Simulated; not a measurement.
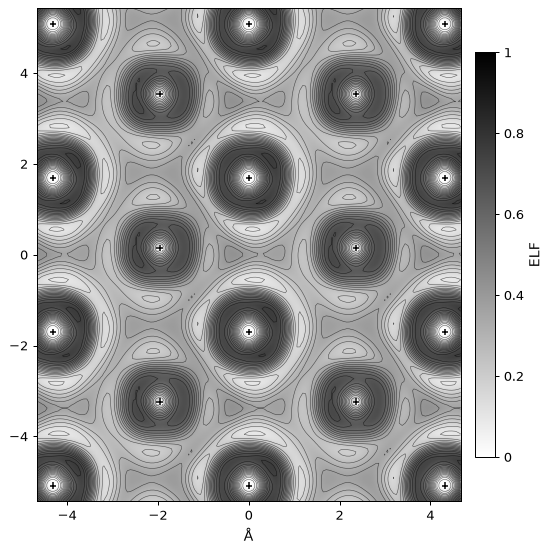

The ELF on a plane through atoms (crosses mark nuclei in the plane).

Method: DFT r2SCAN, scalar-relativistic, plane waves, PAW.

Candidates:
A. CdTe, a = 6.56 Å, b = 6.56 Å, c = 6.56 Å, α = 90.00°, β = 90.00°, γ = 90.00°. Space group F-43m.
B. Ti, a = 3.28 Å, b = 3.28 Å, c = 3.28 Å, α = 90.00°, β = 90.00°, γ = 90.00°. Space group Im-3m; computed pressure about −3 GPa in this cell; computed without spin polarisation.
C. TaRu, a = 4.32 Å, b = 4.32 Å, c = 3.39 Å, α = 90.00°, β = 90.00°, γ = 90.00°. Space group Cm; changed on purpose from its base cell (all Ru atoms moved -0.250 Å, as atom 2 towards its neighbour atom 1 (Ta) at 2.744 A); not relaxed (largest force 1.5 eV/Å); computed pressure about 4 GPa in this cell; computed without spin polarisation.

Question: Which candidate gave the map?

Answer: Candidate C: TaRu on the (010) plane of the conventional cell, which holds Ta and Ru. Ta–Ru (2.49 Å): the ELF is about 0.35 at the midpoint.

Timing: 3 timed runs behind this (r2SCAN single point) took 7.7 s to 4.9 min of wall time each, on one thread of AMD EPYC 7R43 (Zen 3) or Intel Xeon at 2.5 GHz (Skylake/Cascade Lake). The hosts were shared, so the times are rough. The program was a development build.
